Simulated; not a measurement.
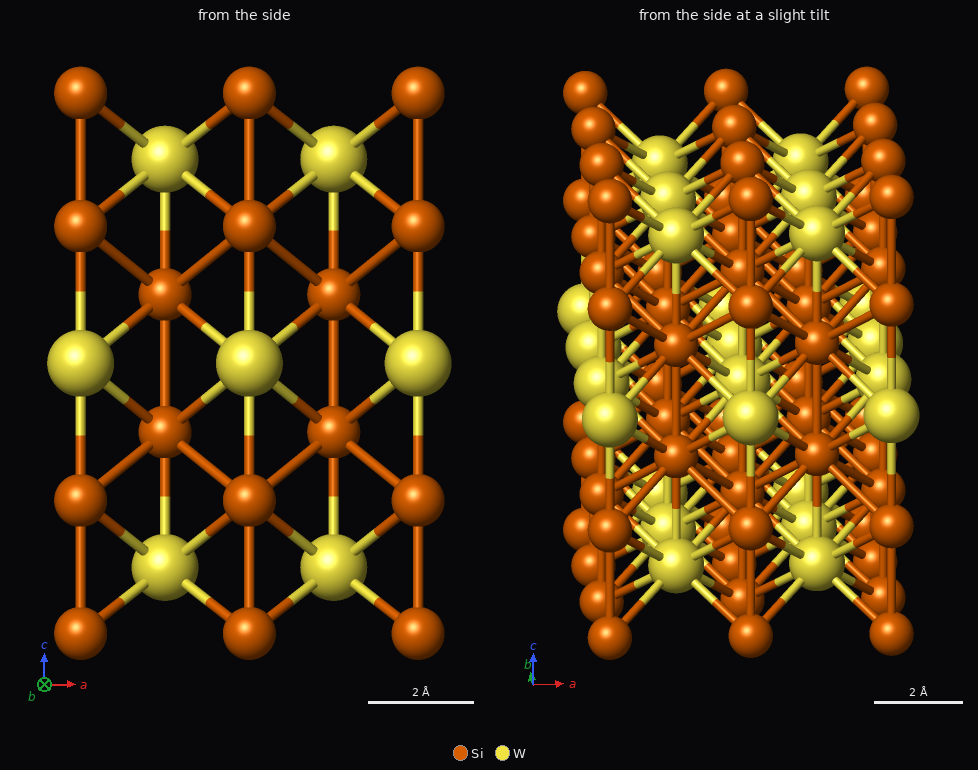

A ball-and-stick picture of a periodic slab, seen from the side and from the side at a slight tilt. The surface normal points up in side views; the vacuum is left out. 2×3 cells are drawn in the plane, with atoms at the edges repeated.

The cell holds 6 Si, 3 W. The slab was cut from bulk Si2W (I4/mmm).

Q: Which atoms form the outer planes?

A: The top face ends in Si, the bottom face in Si. The two faces are alike.

Q: Give the thickness from the bottom atom to the top atom.

A: About 10 Å from the lowest to the highest atom.

Q: What is the order of the atomic planes, starting from the top?

A: Nine planes: Si / W / Si / Si / W / Si / Si / W / Si.

Q: Give the Miller indices of the face.

A: (0 0 1).

Calculation details: DFT PBE, scalar-relativistic, plane waves, PAW; cutoff 420 eV, k-points on an 11×11×1 grid, Gaussian smearing of 0.1 eV, no spin polarisation.

Q: How large is the work function at the top and at the bottom?

A: 4.48 eV on both faces.

The starting point was a structure based on an entry of the Crystallography Open Database, from which, or from its relaxed cell, a slab was cut. The atoms were relaxed in a fixed cell with DFT PBE, scalar-relativistic, plane waves, PAW.

Cost: the PBE relaxation behind this (9 atoms in its input) needed 83 s (wall time) on one thread of Arm Neoverse V2, with a peak memory of 0.5 GiB. Command: `dft run input.yaml --threads 1 --pin off --max-ram 2560MiB --backend cpu --events-out ev --progress --plain --runs-dir out`. The host was shared, so the time is rough. The program was a development build.
